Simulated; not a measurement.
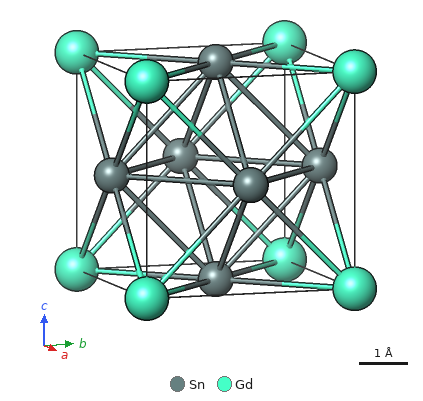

Ball-and-stick drawing of the structure, looking slightly off an axis. The lines enclose the conventional unit cell; boundary atoms appear with their images. Cell: a = 4.63 Å, b = 4.63 Å, c = 4.63 Å, α = 90.00°, β = 90.00°, γ = 90.00°.

The structure is a structure as deposited in the Crystallography Open Database, scaled to 97.4 % of the listed volume; no relaxation was done. An electronic-structure calculation with the program was run on it.

Summary of the structure:

Answer. Composition: GdSn3. It is primitive cubic, space group Pm-3m (No. 221). The structure is of the kind named Cu₃Au (L1₂) type. It has 4 atoms to the cell (1 Gd, 3 Sn). Around each Sn lie eight Sn and four Gd in a cuboctahedral arrangement (about 3.3 Å to Sn, 3.3 Å to Gd). Each Gd has twelve Sn in a cuboctahedral arrangement at about 3.3 Å. The bonds build a three-dimensional framework.

Level of theory and settings: DFT, PAW plane waves, PBE, E_cut = 420 eV, k-points about 0.27 Å⁻¹ apart, Fermi-Dirac smearing of 0.1 eV, collinear spins.

Which atoms carry magnetic moments in this run, and how do they order?

Answer. The state reached is antiferromagnetic. Sizes: Gd 6.9 μB; net moment 0.0 μB in the run's cell of 8 atoms.

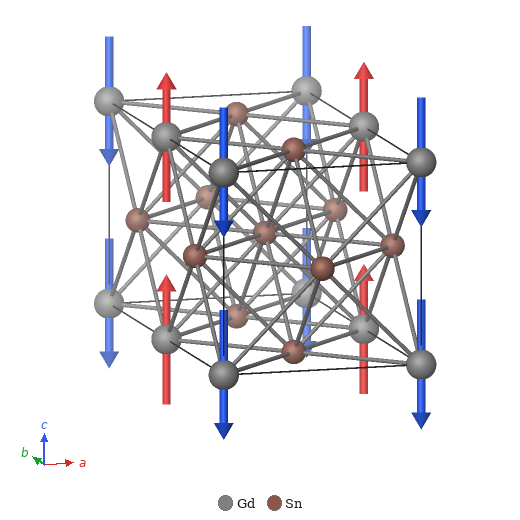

Site moments above 0.25 μB as arrows, small induced ones on non-metal atoms left out (red along the largest or up, blue against, purple across). The run's cell of 8 atoms is drawn, so axes and origin can differ from the first picture.

What is the band gap, if any?

Answer. A metal: bands cross the Fermi level.

What charge does Bader's analysis assign to each element?

Answer. Gd +1.25 e; Sn -0.42 e.

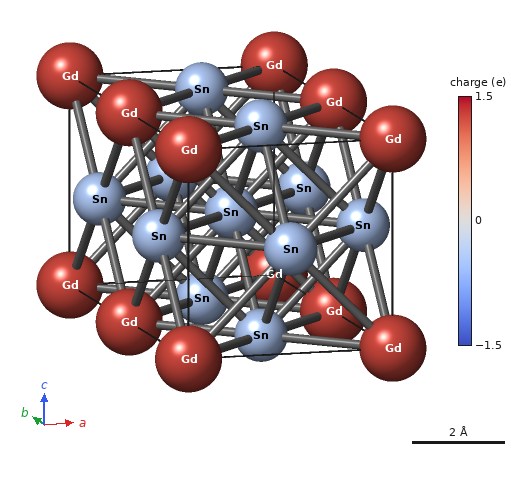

The atoms coloured by those charges. The run's cell of 8 atoms is drawn, so axes and origin can differ from the first picture.

Does this geometry sit at a stationary point of the energy?

Answer. No. All forces vanish to within 0.01 eV/Å. The pressure is 4.5 GPa, so the cell would expand.

The run behind this (8 atoms in its input) took 5.8 min of wall time on one thread (processor not recorded). Command: `dft run input.yaml --threads 1 --pin off --max-ram 2560MiB --backend cpu --events-out ev --progress --plain --runs-dir out`. The program was a development build.
